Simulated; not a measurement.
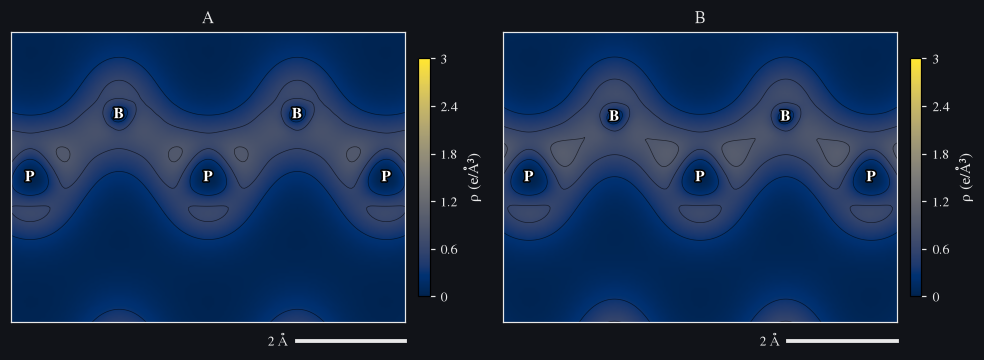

BP. The valence pseudo-density of two cells that differ in size, on the (011̄) plane of each (indices in the axes of the calculation cell), at one length scale and on one colour scale; one has 11.0 and the other 12.4 Å³ an atom.

These are results of Kohn-Sham DFT of a periodic cell, PBE, NC, not measurements.

The larger cell:

```yaml
crystal:
  lattice:
    - [0.00000, 2.31350, 2.31350]
    - [2.31350, 0.00000, 2.31350]
    - [2.31350, 2.31350, 0.00000]
  atoms:
    - { symbol: P, position: [0.75000, 0.75000, 0.75000] }
    - { symbol: B, position: [0.00000, 0.00000, 0.00000] }
```

The smaller cell: a = 3.143 Å, b = 3.143 Å, c = 3.143 Å, α = 60.00°, β = 60.00°, γ = 60.00°.

> Which is the denser cell? Describe the effect of the change.

Panel B is the smaller cell, by 11 % in volume. From the larger cell to the smaller, B–P goes from 2.00 to 1.92 Å, and the density at its midpoint from 0.84 to 0.95 e/Å³; the pressure goes from −8 to 13 GPa; the Kohn–Sham gap goes from 1.3 eV to 1.2 eV.

Of two timed runs behind this (PBE single point; inputs of 2 atoms), the shorter took 2.9 s of wall time and the longer 3.7 s, on 2 threads of Intel Xeon Platinum 8259CL (Skylake/Cascade Lake). The hosts were shared with other jobs. The program was a development build.
